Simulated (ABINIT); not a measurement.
# Electronic-structure run of Al (part 2 of 4)

Continued. System: Al (Fm-3m, 1 atom in the cell). Method: Kohn-Sham DFT of a periodic cell, PW91, PseudoDojo NC SR PBE v0.4.1 standard, no spin polarisation (ABINIT 10.8.3); cutoff 544.23 eV, 11×11×11 k-mesh, fermi-dirac of 0.05 eV. The structure derives from an entry of the Crystallography Open Database.

Geometry of the input (Å; fractional positions):
```
0.0000  2.0248  2.0248
2.0248  0.0000  2.0248
2.0248  2.0248  0.0000
Al 0.0000  0.0000  0.0000
```

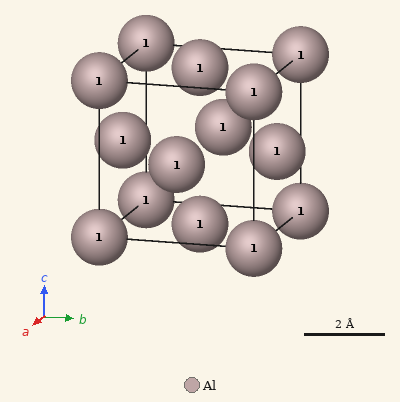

**Figure 1.** The structure (spheres-only view of the cell 4 times as large as that of the calculation, set on its symmetry axes, seen slightly off an axis; atoms are numbered from 1 in the order of the input).

What the program printed, continued
```
 Non-SCF case, kpt   12 (  0.39286  0.00000  0.39286), residuals and eigenvalues=
  3.62E-13  3.92E-13  1.80E-13  2.90E-13  2.74E-13  6.90E-13  1.81E-13  5.20E-13
  1.98E-12  8.07E-06
  4.5939E-02  3.2097E-01  4.6109E-01  4.7015E-01  4.7015E-01  5.9787E-01
  1.1322E+00  1.1881E+00  1.1881E+00  1.3840E+00
 Non-SCF case, kpt   13 (  0.42857  0.00000  0.42857), residuals and eigenvalues=
  5.10E-13  6.76E-13  6.49E-13  4.84E-13  1.56E-13  4.96E-13  3.13E-13  9.09E-13
  9.72E-13  4.91E-06
  8.2582E-02  2.6969E-01  4.5275E-01  4.6297E-01  4.6297E-01  5.9026E-01
  1.1549E+00  1.2110E+00  1.2110E+00  1.4260E+00
 Non-SCF case, kpt   14 (  0.46429  0.00000  0.46429), residuals and eigenvalues=
  5.26E-13  9.69E-13  3.79E-13  5.72E-13  6.98E-13  2.87E-13  5.34E-13  4.96E-13
  3.80E-13  1.92E-04
  1.2039E-01  2.2308E-01  4.4774E-01  4.5866E-01  4.5866E-01  5.8564E-01
  1.1717E+00  1.2267E+00  1.2267E+00  1.4616E+00
 Non-SCF case, kpt   15 (  0.50000  0.00000  0.50000), residuals and eigenvalues=
  9.11E-13  9.94E-14  1.75E-13  3.25E-13  1.94E-13  8.24E-13  2.06E-13  7.82E-13
  5.23E-13  4.86E-04
  1.4590E-01  1.9465E-01  4.4607E-01  4.5723E-01  4.5723E-01  5.8410E-01
  1.1781E+00  1.2323E+00  1.2323E+00  1.4499E+00
 Non-SCF case, kpt   16 (  0.50000  0.03571  0.53571), residuals and eigenvalues=
  5.30E-13  5.63E-13  4.11E-13  1.85E-13  2.10E-13  5.72E-13  3.39E-13  7.80E-13
  2.43E-11  1.69E-04
  1.4745E-01  1.9629E-01  4.0908E-01  4.4508E-01  4.9734E-01  5.9876E-01
  1.1692E+00  1.2110E+00  1.2327E+00  1.4601E+00
 Non-SCF case, kpt   17 (  0.50000  0.07143  0.57143), residuals and eigenvalues=
  6.97E-13  4.47E-13  4.91E-13  3.06E-13  6.67E-13  7.15E-13  5.77E-13  3.88E-13
  5.10E-12  1.50E-04
  1.5210E-01  2.0119E-01  3.7016E-01  4.1836E-01  5.4560E-01  6.3298E-01
  1.1434E+00  1.1604E+00  1.2337E+00  1.4395E+00
 Non-SCF case, kpt   18 (  0.50000  0.10714  0.60714), residuals and eigenvalues=
  5.74E-13  2.48E-13  2.81E-13  6.51E-13  2.80E-13  1.40E-13  8.15E-13  1.96E-13
  1.61E-12  1.25E-05
  1.5986E-01  2.0932E-01  3.3428E-01  3.8779E-01  5.9702E-01  6.7596E-01
  1.0977E+00  1.1045E+00  1.2352E+00  1.4260E+00
 Non-SCF case, kpt   19 (  0.50000  0.14286  0.64286), residuals and eigenvalues=
  3.27E-13  2.40E-13  5.83E-13  2.04E-13  8.86E-13  6.70E-13  7.18E-13  7.48E-13
  5.36E-10  4.09E-04
  1.7073E-01  2.2054E-01  3.0151E-01  3.5755E-01  6.5148E-01  7.2331E-01
  1.0308E+00  1.0571E+00  1.2369E+00  1.4203E+00
 Non-SCF case, kpt   20 (  0.50000  0.17857  0.67857), residuals and eigenvalues=
  4.67E-13  8.64E-13  2.98E-13  2.19E-13  8.32E-13  7.78E-13  5.06E-13  6.13E-13
  1.73E-09  1.65E-04
  1.8471E-01  2.3458E-01  2.7188E-01  3.2939E-01  7.0882E-01  7.7282E-01
  9.6327E-01  1.0057E+00  1.2384E+00  1.4187E+00
 Non-SCF case, kpt   21 (  0.50000  0.21429  0.71429), residuals and eigenvalues=
  5.92E-13  9.22E-13  2.11E-13  2.52E-13  1.10E-13  5.24E-13  6.65E-13  3.66E-13
  9.70E-11  3.70E-06
  2.0181E-01  2.4539E-01  2.5039E-01  3.0495E-01  7.6894E-01  8.2129E-01
  8.9660E-01  9.5546E-01  1.2395E+00  1.4189E+00
 Non-SCF case, kpt   22 (  0.50000  0.25000  0.75000), residuals and eigenvalues=
  7.37E-13  7.70E-13  4.46E-13  2.38E-13  4.26E-13  3.85E-13  3.75E-13  3.85E-13
  5.61E-11  5.80E-07
  2.2204E-01  2.2204E-01  2.6080E-01  2.9164E-01  8.3162E-01  8.3162E-01
  8.5042E-01  9.2555E-01  1.2399E+00  1.4192E+00
 Non-SCF case, kpt   23 (  0.47500  0.27500  0.75000), residuals and eigenvalues=
  9.93E-13  1.90E-13  2.33E-13  8.84E-13  9.60E-13  6.14E-13  9.69E-13  4.22E-13
  1.88E-10  6.69E-07
  2.0831E-01  2.2356E-01  2.5894E-01  3.1161E-01  7.7586E-01  8.4599E-01
  8.7759E-01  9.4342E-01  1.2332E+00  1.4020E+00
 Non-SCF case, kpt   24 (  0.45000  0.30000  0.75000), residuals and eigenvalues=
  3.03E-13  4.51E-13  2.21E-13  5.70E-13  2.32E-13  3.60E-13  2.13E-13  3.04E-13
  4.37E-11  1.34E-06
  1.9764E-01  2.1601E-01  2.5099E-01  3.5540E-01  7.1297E-01  8.3800E-01
  9.2574E-01  9.7616E-01  1.2117E+00  1.3632E+00
 Non-SCF case, kpt   25 (  0.42500  0.32500  0.75000), residuals and eigenvalues=
  1.33E-13  5.25E-13  2.60E-13  3.63E-13  8.32E-13  8.79E-13  4.78E-13  2.52E-13
  3.89E-12  1.21E-07
  1.9003E-01  2.0936E-01  2.4396E-01  4.0567E-01  6.5019E-01  8.3147E-01
  9.7557E-01  1.0100E+00  1.1767E+00  1.3220E+00
 Non-SCF case, kpt   26 (  0.40000  0.35000  0.75000), residuals and eigenvalues=
  8.63E-13  2.63E-13  5.23E-13  5.53E-13  5.60E-13  5.93E-13  5.46E-13  4.88E-13
  1.11E-11  1.04E-07
  1.8546E-01  2.0515E-01  2.3951E-01  4.5750E-01  5.9093E-01  8.2739E-01
  1.0258E+00  1.0371E+00  1.1330E+00  1.2895E+00
 Non-SCF case, kpt   27 (  0.37500  0.37500  0.75000), residuals and eigenvalues=
  2.15E-13  9.33E-13  2.43E-13  1.55E-13  6.28E-13  1.04E-13  3.45E-13  8.04E-13
  3.07E-13  5.45E-09
  1.8393E-01  2.0372E-01  2.3800E-01  4.9271E-01  5.5325E-01  8.2602E-01
  1.0482E+00  1.0632E+00  1.0974E+00  1.2766E+00
 Non-SCF case, kpt   28 (  0.35000  0.35000  0.70000), residuals and eigenvalues=
  2.88E-13  3.10E-13  3.31E-13  1.00E-13  2.82E-13  5.12E-13  2.73E-13  6.08E-13
  5.89E-13  8.38E-10
  1.6033E-01  2.0069E-01  2.5410E-01  5.0835E-01  5.7166E-01  8.9250E-01
  1.0142E+00  1.0210E+00  1.0619E+00  1.2359E+00
 Non-SCF case, kpt   29 (  0.32500  0.32500  0.65000), residuals and eigenvalues=
  6.55E-13  5.69E-13  7.72E-14  3.78E-13  5.18E-13  5.58E-13  6.29E-13  2.92E-13
  8.78E-13  4.64E-10
  1.1835E-01  2.2051E-01  2.7447E-01  5.2683E-01  5.9273E-01  9.5610E-01
  9.8058E-01  9.8176E-01  1.0278E+00  1.2002E+00
 Non-SCF case, kpt   30 (  0.30000  0.30000  0.60000), residuals and eigenvalues=
  7.83E-13  5.07E-13  3.82E-13  7.51E-14  1.61E-13  6.57E-13  3.22E-13  6.63E-14
  7.82E-12  8.27E-09
  7.8963E-02  2.4339E-01  2.9799E-01  5.4815E-01  6.1647E-01  9.4243E-01
  9.5108E-01  9.9546E-01  1.0085E+00  1.1748E+00
 Non-SCF case, kpt   31 (  0.27500  0.27500  0.55000), residuals and eigenvalues=
  1.36E-13  3.67E-13  6.86E-13  5.28E-13  4.71E-13  4.72E-13  4.10E-13  2.44E-13
  7.41E-13  3.63E-09
  4.2389E-02  2.6934E-01  3.2443E-01  5.7233E-01  6.4284E-01  9.0688E-01
  9.2275E-01  9.6533E-01  1.0337E+00  1.1695E+00
 Non-SCF case, kpt   32 (  0.25000  0.25000  0.50000), residuals and eigenvalues=
  1.66E-13  3.14E-13  9.14E-13  6.12E-13  2.42E-13  3.16E-13  4.81E-13  2.00E-13
  9.41E-12  6.54E-07
  8.7424E-03  2.9837E-01  3.5364E-01  5.9929E-01  6.7168E-01  8.7408E-01
  8.9686E-01  9.3753E-01  1.0265E+00  1.1773E+00
 Non-SCF case, kpt   33 (  0.22500  0.22500  0.45000), residuals and eigenvalues=
  6.02E-13  8.06E-13  9.20E-13  5.84E-13  4.58E-13  8.25E-13  5.28E-13  3.36E-13
  1.36E-11  9.45E-07
 -2.1896E-02  3.3046E-01  3.8545E-01  6.2900E-01  7.0282E-01  8.4419E-01
  8.7348E-01  9.1216E-01  1.0044E+00  1.1745E+00
 Non-SCF case, kpt   34 (  0.20000  0.20000  0.40000), residuals and eigenvalues=
  2.58E-13  2.45E-13  8.66E-14  8.48E-13  4.87E-13  2.01E-13  2.10E-13  6.70E-13
  6.80E-12  4.39E-07
 -4.9463E-02  3.6560E-01  4.1968E-01  6.6131E-01  7.3597E-01  8.1727E-01
  8.5278E-01  8.8927E-01  9.7812E-01  1.1594E+00
 Non-SCF case, kpt   35 (  0.17500  0.17500  0.35000), residuals and eigenvalues=
  6.28E-13  7.64E-13  5.06E-13  8.78E-14  9.88E-13  1.58E-13  3.68E-13  5.21E-13
  1.44E-11  2.34E-05
 -7.3908E-02  4.0378E-01  4.5609E-01  6.9591E-01  7.7077E-01  7.9340E-01
  8.3506E-01  8.6890E-01  9.5140E-01  1.1388E+00
 Non-SCF case, kpt   36 (  0.15000  0.15000  0.30000), residuals and eigenvalues=
  2.91E-13  4.85E-13  1.10E-13  2.08E-13  2.49E-13  6.85E-13  4.57E-13  5.73E-13
  4.39E-10  1.24E-04
 -9.5184E-02  4.4493E-01  4.9441E-01  7.3185E-01  7.7265E-01  8.0662E-01
  8.2120E-01  8.5106E-01  9.2526E-01  1.1172E+00
 Non-SCF case, kpt   37 (  0.12500  0.12500  0.25000), residuals and eigenvalues=
  2.74E-13  4.78E-13  4.50E-13  3.47E-13  6.63E-13  6.67E-13  3.40E-13  2.04E-13
  7.38E-12  6.48E-05
 -1.1325E-01  4.8898E-01  5.3426E-01  7.5504E-01  7.6465E-01  8.1537E-01
  8.3564E-01  8.4214E-01  9.0031E-01  1.0968E+00
 Non-SCF case, kpt   38 (  0.10000  0.10000  0.20000), residuals and eigenvalues=
  2.58E-13  1.85E-13  4.89E-13  2.75E-13  1.95E-13  7.54E-13  5.76E-13  3.96E-13
  2.77E-12  2.23E-06
 -1.2808E-01  5.3574E-01  5.7512E-01  7.4060E-01  7.7801E-01  8.2252E-01
  8.3346E-01  8.6389E-01  8.8828E-01  1.0412E+00
 Non-SCF case, kpt   39 (  0.07500  0.07500  0.15000), residuals and eigenvalues=
  2.78E-13  3.08E-13  2.24E-13  2.74E-13  3.49E-13  3.14E-13  6.00E-13  5.77E-13
  1.12E-11  4.11E-08
 -1.3965E-01  5.8486E-01  6.1631E-01  7.2935E-01  7.7536E-01  8.1116E-01
  8.4252E-01  8.7111E-01  9.1559E-01  9.7864E-01
 Non-SCF case, kpt   40 (  0.05000  0.05000  0.10000), residuals and eigenvalues=
  6.77E-13  5.94E-13  1.73E-13  8.22E-13  5.81E-13  8.34E-13  8.89E-13  3.83E-13
  7.36E-13  1.62E-12
 -1.4792E-01  6.3546E-01  6.5671E-01  7.2131E-01  7.7101E-01  7.9994E-01
  8.1447E-01  9.1180E-01  9.1988E-01  9.4154E-01
 Non-SCF case, kpt   41 (  0.02500  0.02500  0.05000), residuals and eigenvalues=
  1.14E-13  2.80E-13  4.42E-13  4.75E-13  3.81E-13  8.72E-13  7.07E-13  2.70E-13
  4.91E-10  3.57E-08
 -1.5289E-01  6.8467E-01  6.9381E-01  7.1646E-01  7.6798E-01  7.8404E-01
  7.8528E-01  8.7442E-01  9.4677E-01  9.5730E-01
 Non-SCF case, kpt   42 (  0.00000  0.00000  0.00000), residuals and eigenvalues=
  3.64E-13  2.19E-13  2.82E-13  9.50E-13  1.99E-13  5.41E-13  9.46E-13  2.53E-13
  8.02E-12  1.95E-08
 -1.5455E-01  7.1484E-01  7.1484E-01  7.1484E-01  7.6686E-01  7.6686E-01
  7.6686E-01  8.5724E-01  9.6207E-01  9.6207E-01
 Non-SCF case, kpt   43 (  0.04167  0.04167  0.04167), residuals and eigenvalues=
  1.63E-13  5.16E-14  2.81E-13  1.46E-13  2.77E-13  7.32E-13  6.36E-13  8.38E-13
  1.44E-10  9.46E-10
 -1.5282E-01  6.7799E-01  7.0749E-01  7.0749E-01  7.7697E-01  7.7697E-01
  7.8441E-01  8.7549E-01  9.5172E-01  9.5172E-01
 Non-SCF case, kpt   44 (  0.08333  0.08333  0.08333), residuals and eigenvalues=
  9.25E-13  1.58E-13  2.04E-13  6.76E-13  3.23E-13  5.73E-13  3.25E-13  2.66E-13
  4.67E-13  7.23E-13
 -1.4764E-01  6.1887E-01  6.9353E-01  6.9353E-01  7.9250E-01  7.9872E-01
  7.9872E-01  9.2312E-01  9.2716E-01  9.2716E-01
 Non-SCF case, kpt   45 (  0.12500  0.12500  0.12500), residuals and eigenvalues=
  5.30E-13  3.78E-13  2.37E-13  4.45E-13  4.75E-13  3.70E-13  3.22E-13  9.03E-13
  1.70E-12  3.49E-08
 -1.3903E-01  5.5717E-01  6.7966E-01  6.7966E-01  7.9088E-01  8.2359E-01
  8.2359E-01  8.9919E-01  8.9919E-01  9.8128E-01
 Non-SCF case, kpt   46 (  0.16667  0.16667  0.16667), residuals and eigenvalues=
  1.52E-13  7.70E-13  1.84E-13  4.93E-13  6.45E-13  4.61E-13  7.64E-13  3.75E-13
  7.42E-13  8.46E-09
 -1.2698E-01  4.9598E-01  6.6772E-01  6.6772E-01  7.8644E-01  8.3719E-01
  8.3719E-01  8.8522E-01  8.8522E-01  9.9638E-01
 Non-SCF case, kpt   47 (  0.20833  0.20833  0.20833), residuals and eigenvalues=
  2.75E-13  2.08E-13  6.62E-13  6.71E-13  7.61E-13  6.70E-13  8.89E-13  4.34E-13
  6.77E-12  3.40E-10
 -1.1154E-01  4.3638E-01  6.5826E-01  6.5826E-01  7.8181E-01  8.1892E-01
  8.1892E-01  9.0735E-01  9.0735E-01  9.6841E-01
 Non-SCF case, kpt   48 (  0.25000  0.25000  0.25000), residuals and eigenvalues=
  4.56E-13  4.43E-13  4.81E-13  1.84E-13  1.94E-13  6.56E-13  2.91E-13  2.40E-13
  6.41E-13  4.71E-13
 -9.2725E-02  3.7885E-01  6.5150E-01  6.5150E-01  7.7833E-01  7.9197E-01
  7.9197E-01  9.4042E-01  9.4287E-01  9.4287E-01
 Non-SCF case, kpt   49 (  0.29167  0.29167  0.29167), residuals and eigenvalues=
  5.12E-14  6.23E-13  6.25E-13  1.99E-13  4.22E-13  3.22E-13  5.23E-13  9.69E-13
  5.78E-13  2.52E-11
 -7.0573E-02  3.2370E-01  6.4752E-01  6.4752E-01  7.6556E-01  7.6556E-01
  7.7679E-01  9.1338E-01  9.8269E-01  9.8269E-01
 Non-SCF case, kpt   50 (  0.33333  0.33333  0.33333), residuals and eigenvalues=
  3.14E-13  1.50E-13  7.17E-13  6.89E-13  1.74E-13  1.88E-13  7.63E-13  9.31E-13
  1.80E-11  4.87E-12
 -4.5126E-02  2.7112E-01  6.4639E-01  6.4639E-01  7.4123E-01  7.4123E-01
  7.7768E-01  8.8791E-01  1.0249E+00  1.0249E+00
 Non-SCF case, kpt   51 (  0.37500  0.37500  0.37500), residuals and eigenvalues=
  2.99E-13  7.80E-13  5.86E-13  7.48E-13  2.67E-13  5.64E-13  1.35E-13  5.81E-13
  3.31E-11  1.01E-10
 -1.6428E-02  2.2125E-01  6.4812E-01  6.4812E-01  7.1947E-01  7.1947E-01
  7.8130E-01  8.6455E-01  1.0680E+00  1.0680E+00
 Non-SCF case, kpt   52 (  0.41667  0.41667  0.41667), residuals and eigenvalues=
  1.39E-13  6.18E-13  7.54E-13  6.62E-13  5.25E-13  2.53E-13  8.45E-14  3.57E-13
  2.45E-11  7.80E-10
  1.5465E-02  1.7421E-01  6.5272E-01  6.5272E-01  7.0047E-01  7.0047E-01
  7.8781E-01  8.4358E-01  1.1092E+00  1.1092E+00
 Non-SCF case, kpt   53 (  0.45833  0.45833  0.45833), residuals and eigenvalues=
  9.11E-13  9.42E-13  1.31E-13  8.06E-14  4.01E-13  1.05E-13  6.30E-13  2.85E-13
  1.65E-09  1.06E-09
  5.0467E-02  1.3010E-01  6.6015E-01  6.6015E-01  6.8438E-01  6.8438E-01
  7.9732E-01  8.2528E-01  1.1426E+00  1.1426E+00
 Non-SCF case, kpt   54 (  0.50000  0.50000  0.50000), residuals and eigenvalues=
  9.28E-13  4.44E-13  2.67E-13  9.12E-13  3.05E-13  4.87E-13  8.59E-14  3.30E-13
  1.23E-08  4.70E-08
  8.5507E-02  9.2025E-02  6.6847E-01  6.6847E-01  6.7314E-01  6.7314E-01
  8.0980E-01  8.0985E-01  1.1565E+00  1.1565E+00
 Non-SCF case, kpt   55 (  0.51389  0.47222  0.51389), residuals and eigenvalues=
  4.84E-13  4.00E-13  3.02E-13  4.56E-13  2.07E-13  9.79E-13  6.29E-13  7.70E-13
  1.25E-08  1.15E-08
  8.6929E-02  9.3528E-02  6.2754E-01  6.4031E-01  6.8530E-01  7.0396E-01
  8.2216E-01  8.3057E-01  1.1463E+00  1.1530E+00
 Non-SCF case, kpt   56 (  0.52778  0.44444  0.52778), residuals and eigenvalues=
  2.67E-13  1.45E-13  2.80E-13  9.40E-13  2.79E-13  8.04E-13  8.28E-14  3.17E-13
  9.82E-12  5.92E-11
  9.1193E-02  9.8027E-02  5.7332E-01  6.1259E-01  6.7381E-01  7.3964E-01
  8.4928E-01  8.8187E-01  1.1196E+00  1.1436E+00
 Non-SCF case, kpt   57 (  0.54167  0.41667  0.54167), residuals and eigenvalues=
  3.53E-13  1.83E-13  7.64E-13  1.74E-13  5.49E-13  4.89E-13  8.61E-13  5.22E-13
  1.29E-09  1.57E-08
  9.8296E-02  1.0550E-01  5.1694E-01  5.8753E-01  6.5377E-01  7.7796E-01
  8.8210E-01  9.4587E-01  1.0842E+00  1.1305E+00
 Non-SCF case, kpt   58 (  0.55556  0.38889  0.55556), residuals and eigenvalues=
  6.63E-13  1.01E-13  8.31E-13  4.63E-13  6.40E-13  2.41E-13  1.55E-13  2.04E-13
  5.72E-13  3.00E-11
  1.0823E-01  1.1589E-01  4.6126E-01  5.6511E-01  6.3241E-01  8.1887E-01
  9.1619E-01  1.0139E+00  1.0470E+00  1.1158E+00
 Non-SCF case, kpt   59 (  0.56944  0.36111  0.56944), residuals and eigenvalues=
  2.84E-13  7.64E-14  1.74E-13  3.64E-13  7.74E-13  1.80E-13  7.71E-13  8.04E-13
  5.05E-12  2.40E-11
  1.2098E-01  1.2912E-01  4.0737E-01  5.4534E-01  6.1208E-01  8.6221E-01
  9.4353E-01  1.0134E+00  1.0861E+00  1.1011E+00
 Non-SCF case, kpt   60 (  0.58333  0.33333  0.58333), residuals and eigenvalues=
  5.20E-13  3.89E-13  3.97E-13  2.81E-13  1.97E-13  8.40E-13  2.15E-13  4.52E-13
  8.52E-13  1.18E-11
  1.3649E-01  1.4502E-01  3.5589E-01  5.2822E-01  5.9368E-01  9.0792E-01
  9.3635E-01  1.0162E+00  1.0872E+00  1.1534E+00
 Non-SCF case, kpt   61 (  0.59722  0.30556  0.59722), residuals and eigenvalues=
  2.06E-13  1.15E-13  2.02E-13  2.65E-13  7.50E-13  2.44E-13  8.03E-13  3.96E-13
  2.80E-12  5.19E-09
  1.5461E-01  1.6326E-01  3.0750E-01  5.1375E-01  5.7762E-01  9.0205E-01
  9.5562E-01  1.0445E+00  1.0749E+00  1.2106E+00
 Non-SCF case, kpt   62 (  0.61111  0.27778  0.61111), residuals and eigenvalues=
  4.96E-13  2.53E-13  4.44E-13  3.53E-13  5.15E-13  2.43E-13  8.79E-13  9.62E-13
  2.35E-12  2.54E-09
  1.7436E-01  1.8289E-01  2.6420E-01  5.0192E-01  5.6411E-01  8.6377E-01
  1.0048E+00  1.0647E+00  1.0738E+00  1.2499E+00
 Non-SCF case, kpt   63 (  0.62500  0.25000  0.62500), residuals and eigenvalues=
  3.24E-13  3.92E-13  6.48E-13  5.59E-13  4.01E-13  4.68E-13  3.85E-13  4.34E-13
  8.81E-13  9.06E-10
  1.8393E-01  2.0372E-01  2.3800E-01  4.9271E-01  5.5325E-01  8.2602E-01
  1.0482E+00  1.0632E+00  1.0974E+00  1.2766E+00
 Non-SCF case, kpt   64 (  0.60000  0.25000  0.65000), residuals and eigenvalues=
  2.78E-13  6.60E-13  2.86E-13  5.30E-13  2.12E-13  9.18E-13  4.55E-13  9.27E-13
  1.33E-12  7.25E-08
```

Time and hardware: the PW91 band structure behind this took 7.4 s of wall time on one thread of Arm Neoverse V2. Command: `abinit run.abi > log 2>&1`. The host was shared with other jobs.
